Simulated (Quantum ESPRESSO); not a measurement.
## Band-structure run of MoSe$_{2}$ (part 1 of 3)

The run: band-structure run of MoSe$_{2}$ (R3m, 3 atoms in the cell). Method and program: Kohn-Sham DFT of a periodic cell, PBEsol, GBRV 1.5 PBEsol, no spin polarisation (Quantum ESPRESSO 7.5).

The structure derives from a Materials Project entry.

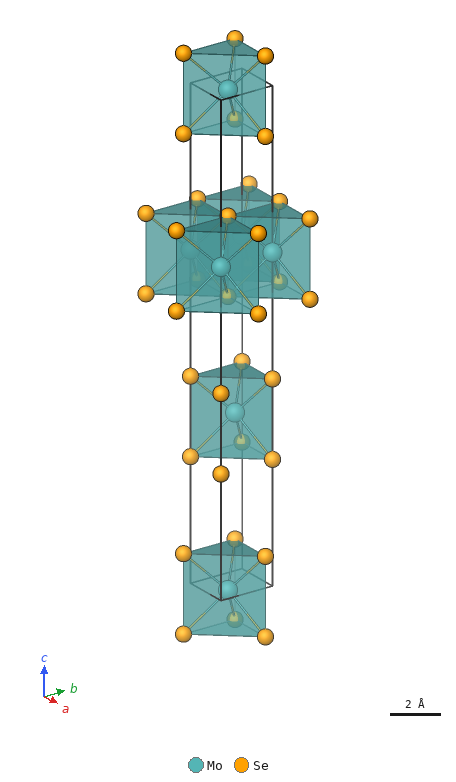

Figure 1. The structure (polyhedral view of the cell 3 times as large as that of the calculation, set on its symmetry axes, seen slightly off an axis; polyhedra are completed across the faces of the cell). An atom can appear more than once, as a periodic image.

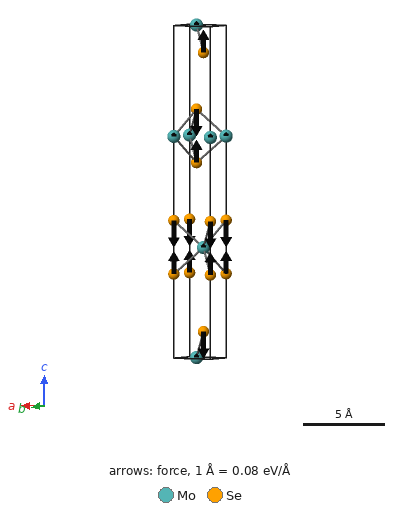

Figure 2. Forces on the atoms as black arrows (ball-and-stick view of the cell 3 times as large as that of the calculation, set on its symmetry axes, seen at an oblique angle). The largest act on Se3 (0.13 eV/Å); Se2 (0.11 eV/Å). Atoms are counted from 1 in the order of the input and aren't labelled in the picture. The geometry is not a stationary point of this energy.

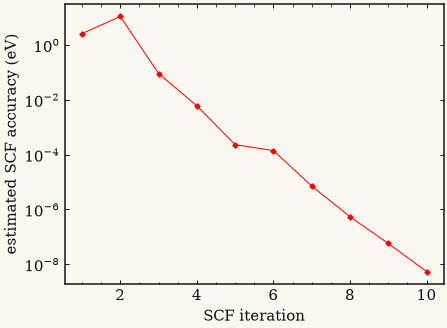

Figure 3. Convergence of the self-consistent field: estimated SCF accuracy against the iteration. The field takes 10 iterations in all.

These pictures come from the run below.

**Input**
```
&CONTROL
  calculation = 'scf'
  prefix = 'pwscf'
  outdir = './tmp'
  pseudo_dir = './pseudo'
  tprnfor = .true.
  tstress = .true.
  disk_io = 'low'
/
&SYSTEM
  ibrav = 0
  celldm(1) = 8
  nat = 3
  ntyp = 2
  ecutwfc = 45
  ecutrho = 360
  nbnd = 20
  occupations = 'smearing'
  smearing = 'fd'
  degauss = 0.00367493
/
&ELECTRONS
  conv_thr = 6d-10
  electron_maxstep = 120
  mixing_beta = 0.5
/
ATOMIC_SPECIES
Mo    95.9500 mo_pbesol_v1.uspp.F.UPF
Se    78.9710 se_pbesol_v1.uspp.F.UPF
CELL_PARAMETERS alat
  0.3921343432778   0.2263988686475   1.6203896926358
 -0.3921343432778   0.2263988686475   1.6203896926358
  0.0000000000000  -0.4527977372951   1.6203896926358
ATOMIC_POSITIONS crystal
Mo     0.6667599600    0.6667599600    0.6667599600
Se     0.2530624500    0.2530624500    0.2530624500
Se     0.4138445900    0.4138445900    0.4138445900
K_POINTS automatic
9 9 9 0 0 0
```

**File bands.in**
```
&CONTROL
  calculation = 'bands'
  prefix = 'pwscf'
  outdir = './tmp'
  pseudo_dir = './pseudo'
  disk_io = 'low'
  verbosity = 'high'
/
&SYSTEM
  ibrav = 0
  celldm(1) = 8
  nat = 3
  ntyp = 2
  ecutwfc = 45
  ecutrho = 360
  nbnd = 20
  occupations = 'smearing'
  smearing = 'fd'
  degauss = 0.00367493
/
&ELECTRONS
  conv_thr = 1d-08
  electron_maxstep = 120
  mixing_beta = 0.5
  diago_full_acc = .true.
  startingwfc = 'random'
/
ATOMIC_SPECIES
Mo    95.9500 mo_pbesol_v1.uspp.F.UPF
Se    78.9710 se_pbesol_v1.uspp.F.UPF
CELL_PARAMETERS alat
  0.3921343432778   0.2263988686475   1.6203896926358
 -0.3921343432778   0.2263988686475   1.6203896926358
  0.0000000000000  -0.4527977372951   1.6203896926358
ATOMIC_POSITIONS crystal
Mo     0.6667599600    0.6667599600    0.6667599600
Se     0.2530624500    0.2530624500    0.2530624500
Se     0.4138445900    0.4138445900    0.4138445900
K_POINTS crystal
60
 0.0000000000  0.0000000000  0.0000000000 1
 0.0555555556  0.0000000000  0.0000000000 1
 0.1111111111  0.0000000000  0.0000000000 1
 0.1666666667  0.0000000000  0.0000000000 1
 0.2222222222  0.0000000000  0.0000000000 1
 0.2777777778  0.0000000000  0.0000000000 1
 0.3333333333  0.0000000000  0.0000000000 1
 0.3888888889  0.0000000000  0.0000000000 1
 0.4444444444  0.0000000000  0.0000000000 1
 0.5000000000  0.0000000000  0.0000000000 1
 0.5000000000  0.0359361783 -0.0359361783 1
 0.5000000000  0.0718723566 -0.0718723566 1
 0.5000000000  0.1078085348 -0.1078085348 1
 0.5000000000  0.1437447131 -0.1437447131 1
 0.5000000000  0.1796808914 -0.1796808914 1
 0.8203191086  0.5000000000  0.1796808914 1
 0.7882871978  0.5000000000  0.2117128022 1
 0.7562552869  0.5000000000  0.2437447131 1
 0.7242233760  0.5000000000  0.2757766240 1
 0.6921914652  0.5000000000  0.3078085348 1
 0.6601595543  0.5000000000  0.3398404457 1
 0.6281276434  0.5000000000  0.3718723566 1
 0.5960957326  0.5000000000  0.4039042674 1
 0.5640638217  0.5000000000  0.4359361783 1
 0.5320319109  0.5000000000  0.4679680891 1
 0.5000000000  0.5000000000  0.5000000000 1
 0.3333333333  0.3333333333  0.3333333333 1
 0.1666666667  0.1666666667  0.1666666667 1
 0.0000000000  0.0000000000  0.0000000000 1
 0.0308945860  0.0000000000 -0.0308945860 1
 0.0617891719  0.0000000000 -0.0617891719 1
 0.0926837579  0.0000000000 -0.0926837579 1
 0.1235783439  0.0000000000 -0.1235783439 1
 0.1544729299  0.0000000000 -0.1544729299 1
 0.1853675158  0.0000000000 -0.1853675158 1
 0.2162621018  0.0000000000 -0.2162621018 1
 0.2471566878  0.0000000000 -0.2471566878 1
 0.2780512737  0.0000000000 -0.2780512737 1
 0.3089458597  0.0000000000 -0.3089458597 1
 0.3398404457  0.0000000000 -0.3398404457 1
 0.6601595543  0.3398404457  0.0000000000 1
 0.6281276434  0.3718723566  0.0000000000 1
 0.5960957326  0.4039042674  0.0000000000 1
 0.5640638217  0.4359361783  0.0000000000 1
 0.5320319109  0.4679680891  0.0000000000 1
 0.5000000000  0.5000000000  0.0000000000 1
 0.6601595543  0.6601595543  0.1796808914 1
 0.6441435989  0.6441435989  0.2117128022 1
 0.6281276434  0.6281276434  0.2437447131 1
 0.6121116880  0.6121116880  0.2757766240 1
 0.5960957326  0.5960957326  0.3078085348 1
 0.5800797772  0.5800797772  0.3398404457 1
 0.5640638217  0.5640638217  0.3718723566 1
 0.5480478663  0.5480478663  0.4039042674 1
 0.5320319109  0.5320319109  0.4359361783 1
 0.5160159554  0.5160159554  0.4679680891 1
 0.5000000000  0.5000000000  0.5000000000 1
 0.5000000000  0.0000000000  0.0000000000 1
 0.6601595543  0.1699202228  0.1699202228 1
 0.8203191086  0.3398404457  0.3398404457 1
```

Launch command:
```bash
OMP_NUM_THREADS=1 mpirun -n 2 pw.x -nk 2 -in pw.in > pw.out
OMP_NUM_THREADS=1 mpirun -n 2 pw.x -nk 2 -in bands.in > bands.out
```

**The program's output**
```
This program is part of the open-source Quantum ESPRESSO suite
     for quantum simulation of materials; please cite
         "P. Giannozzi et al., J. Phys.:Condens. Matter 21 395502 (2009);
         "P. Giannozzi et al., J. Phys.:Condens. Matter 29 465901 (2017);
         "P. Giannozzi et al., J. Chem. Phys. 152 154105 (2020);
          URL
     in publications or presentations arising from this work. More details at

     Message from routine setup:
     using ibrav=0 with symmetry is DISCOURAGED, use correct ibrav instead

     K-points division:     npool     =       2
     Subspace diagonalization in iterative solution of the eigenvalue problem:
     a serial algorithm will be used

     G-vector sticks info
     --------------------
     sticks:   dense  smooth     PW     G-vecs:    dense   smooth      PW
     Sum        2341    1179    391                50899    18103    3475

     Using Slab Decomposition

     bravais-lattice index     =            0
     lattice parameter (alat)  =       8.0000  a.u.
     unit-cell volume          =     441.9263 (a.u.)^3
     number of atoms/cell      =            3
     number of atomic types    =            2
     number of electrons       =        26.00
     number of Kohn-Sham states=           20
     kinetic-energy cutoff     =      45.0000  Ry
     charge density cutoff     =     360.0000  Ry
     scf convergence threshold =      6.0E-10
     mixing beta               =       0.5000
     number of iterations used =            8  plain     mixing
     Exchange-correlation= SLA  PW   PSX  PSC
                           (   1   4  10   8   0   0   0)

     celldm(1)=   8.000000  celldm(2)=   0.000000  celldm(3)=   0.000000
     celldm(4)=   0.000000  celldm(5)=   0.000000  celldm(6)=   0.000000

     crystal axes: (cart. coord. in units of alat)
               a(1) = (   0.392134   0.226399   1.620390 )
               a(2) = (  -0.392134   0.226399   1.620390 )
               a(3) = (   0.000000  -0.452798   1.620390 )

     reciprocal axes: (cart. coord. in units 2 pi/alat)
               b(1) = (  1.275073  0.736164  0.205712 )
               b(2) = ( -1.275073  0.736164  0.205712 )
               b(3) = (  0.000000 -1.472328  0.205712 )

     PseudoPot. # 1 for Mo read from file:
     mo_pbesol_v1.uspp.F.UPF
     Pseudo is Ultrasoft + core correction, Zval = 14.0
     Generated by new atomic code, or converted to UPF format
     Using radial grid of  889 points,  6 beta functions with:
                l(1) =   0
                l(2) =   0
                l(3) =   1
                l(4) =   1
                l(5) =   2
                l(6) =   2
     Q(r) pseudized with  6 coefficients,  rinner =    1.000   1.000   1.000
                                                       1.000   1.000

     PseudoPot. # 2 for Se read from file:
     se_pbesol_v1.uspp.F.UPF
     Pseudo is Ultrasoft + core correction, Zval =  6.0
     Generated by new atomic code, or converted to UPF format
     Using radial grid of  877 points,  6 beta functions with:
                l(1) =   0
                l(2) =   0
                l(3) =   1
                l(4) =   1
                l(5) =   2
                l(6) =   2
     Q(r) pseudized with  8 coefficients,  rinner =    1.300   1.300   1.300
                                                       1.300   1.300

     atomic species   valence    mass     pseudopotential
     Mo               14.00    95.95000     Mo( 1.00)
     Se                6.00    78.97100     Se( 1.00)

      6 Sym. Ops. (no inversion) found

   Cartesian axes

     site n.     atom                  positions (alat units)
         1        Mo     tau(   1) = (   0.0000000  -0.0000000   3.2412329  )
         2        Se     tau(   2) = (   0.0000000  -0.0000000   1.2301794  )
         3        Se     tau(   3) = (  -0.0000000  -0.0000000   2.0117685  )

     number of k points=    85  Fermi-Dirac smearing, width (Ry)=  0.0037
                       cart. coord. in units 2pi/alat
        k(    1) = (   0.0000000   0.0000000   0.0000000), wk =   0.0027435
        k(    2) = (   0.0000000  -0.1635920   0.0228569), wk =   0.0164609
        k(    3) = (   0.0000000  -0.3271839   0.0457137), wk =   0.0164609
        k(    4) = (   0.0000000  -0.4907759   0.0685706), wk =   0.0164609
        k(    5) = (   0.0000000  -0.6543679   0.0914275), wk =   0.0164609
        k(    6) = (  -0.1416748  -0.0817960   0.0457137), wk =   0.0164609
        k(    7) = (  -0.1416748  -0.2453880   0.0685706), wk =   0.0329218
        k(    8) = (  -0.1416748  -0.4089799   0.0914275), wk =   0.0329218
        k(    9) = (  -0.1416748  -0.5725719   0.1142844), wk =   0.0329218
        k(   10) = (  -0.1416748   0.7361639  -0.0685706), wk =   0.0329218
        k(   11) = (  -0.1416748   0.5725719  -0.0457137), wk =   0.0329218
        k(   12) = (  -0.1416748   0.4089799  -0.0228569), wk =   0.0329218
        k(   13) = (  -0.1416748   0.2453880   0.0000000), wk =   0.0164609
        k(   14) = (  -0.2833496  -0.1635920   0.0914275), wk =   0.0164609
        k(   15) = (  -0.2833496  -0.3271839   0.1142844), wk =   0.0329218
        k(   16) = (  -0.2833496  -0.4907759   0.1371412), wk =   0.0329218
        k(   17) = (  -0.2833496   0.8179599  -0.0457137), wk =   0.0329218
        k(   18) = (  -0.2833496   0.6543679  -0.0228569), wk =   0.0329218
        k(   19) = (  -0.2833496   0.4907759   0.0000000), wk =   0.0164609
        k(   20) = (  -0.4250244  -0.2453880   0.1371412), wk =   0.0164609
        k(   21) = (  -0.4250244  -0.4089799   0.1599981), wk =   0.0329218
        k(   22) = (  -0.4250244   0.8997558  -0.0228569), wk =   0.0329218
        k(   23) = (  -0.4250244   0.7361639   0.0000000), wk =   0.0164609
        k(   24) = (  -0.5666992  -0.3271839   0.1828550), wk =   0.0164609
        k(   25) = (  -0.5666992   0.9815518   0.0000000), wk =   0.0164609
        k(   26) = (   0.0000000   0.0000000   0.0685706), wk =   0.0054870
        k(   27) = (   0.0000000  -0.1635920   0.0914275), wk =   0.0164609
        k(   28) = (   0.0000000  -0.3271839   0.1142844), wk =   0.0164609
        k(   29) = (   0.0000000  -0.4907759   0.1371412), wk =   0.0164609
        k(   30) = (   0.0000000   0.8179599  -0.0457137), wk =   0.0164609
        k(   31) = (   0.0000000   0.6543679  -0.0228569), wk =   0.0164609
        k(   32) = (   0.0000000   0.4907759   0.0000000), wk =   0.0164609
        k(   33) = (   0.0000000   0.3271839   0.0228569), wk =   0.0164609
        k(   34) = (  -0.1416748  -0.0817960   0.1142844), wk =   0.0164609
        k(   35) = (  -0.1416748  -0.2453880   0.1371412), wk =   0.0329218
        k(   36) = (  -0.1416748  -0.4089799   0.1599981), wk =   0.0329218
        k(   37) = (  -0.1416748   0.8997558  -0.0228569), wk =   0.0329218
        k(   38) = (  -0.1416748   0.7361639   0.0000000), wk =   0.0329218
        k(   39) = (  -0.1416748   0.5725719   0.0228569), wk =   0.0329218
        k(   40) = (  -0.1416748   0.4089799   0.0457137), wk =   0.0329218
        k(   41) = (  -0.2833496  -0.1635920   0.1599981), wk =   0.0164609
        k(   42) = (  -0.2833496  -0.3271839   0.1828550), wk =   0.0329218
        k(   43) = (  -0.2833496   0.9815518   0.0000000), wk =   0.0329218
        k(   44) = (  -0.2833496   0.8179599   0.0228569), wk =   0.0329218
        k(   45) = (  -0.2833496   0.6543679   0.0457137), wk =   0.0329218
        k(   46) = (  -0.2833496   0.4907759   0.0685706), wk =   0.0329218
        k(   47) = (  -0.4250244  -0.2453880   0.2057118), wk =   0.0164609
        k(   48) = (  -0.4250244   1.0633478   0.0228569), wk =   0.0329218
        k(   49) = (  -0.4250244   0.8997558   0.0457137), wk =   0.0329218
        k(   50) = (  -0.4250244   0.7361639   0.0685706), wk =   0.0329218
        k(   51) = (  -0.4250244   0.5725719   0.0914275), wk =   0.0329218
        k(   52) = (   0.7083740   0.4089799  -0.1599981), wk =   0.0164609
        k(   53) = (   0.7083740   0.2453880  -0.1371412), wk =   0.0329218
        k(   54) = (   0.7083740   0.0817960  -0.1142844), wk =   0.0329218
        k(   55) = (   0.5666992   0.3271839  -0.1142844), wk =   0.0164609
        k(   56) = (   0.5666992   0.1635920  -0.0914275), wk =   0.0329218
        k(   57) = (   0.4250244   0.2453880  -0.0685706), wk =   0.0164609
        k(   58) = (   0.0000000   0.0000000   0.1371412), wk =   0.0054870
        k(   59) = (   0.0000000  -0.1635920   0.1599981), wk =   0.0164609
        k(   60) = (   0.0000000  -0.3271839   0.1828550), wk =   0.0164609
        k(   61) = (   0.0000000   0.9815518   0.0000000), wk =   0.0164609
        k(   62) = (   0.0000000   0.8179599   0.0228569), wk =   0.0164609
        k(   63) = (   0.0000000   0.6543679   0.0457137), wk =   0.0164609
        k(   64) = (  -0.1416748  -0.0817960   0.1828550), wk =   0.0164609
        k(   65) = (  -0.1416748  -0.2453880   0.2057118), wk =   0.0329218
        k(   66) = (  -0.1416748   1.0633478   0.0228569), wk =   0.0329218
        k(   67) = (  -0.1416748   0.8997558   0.0457137), wk =   0.0329218
        k(   68) = (  -0.1416748   0.7361639   0.0685706), wk =   0.0329218
        k(   69) = (  -0.2833496  -0.1635920   0.2285687), wk =   0.0164609
```

The PBEsol band structure behind this (3 atoms in its input) took 3.8 min on 2 MPI ranks of Intel Xeon Platinum 8488C (Sapphire Rapids). The host was shared with other jobs, which can slow a run.
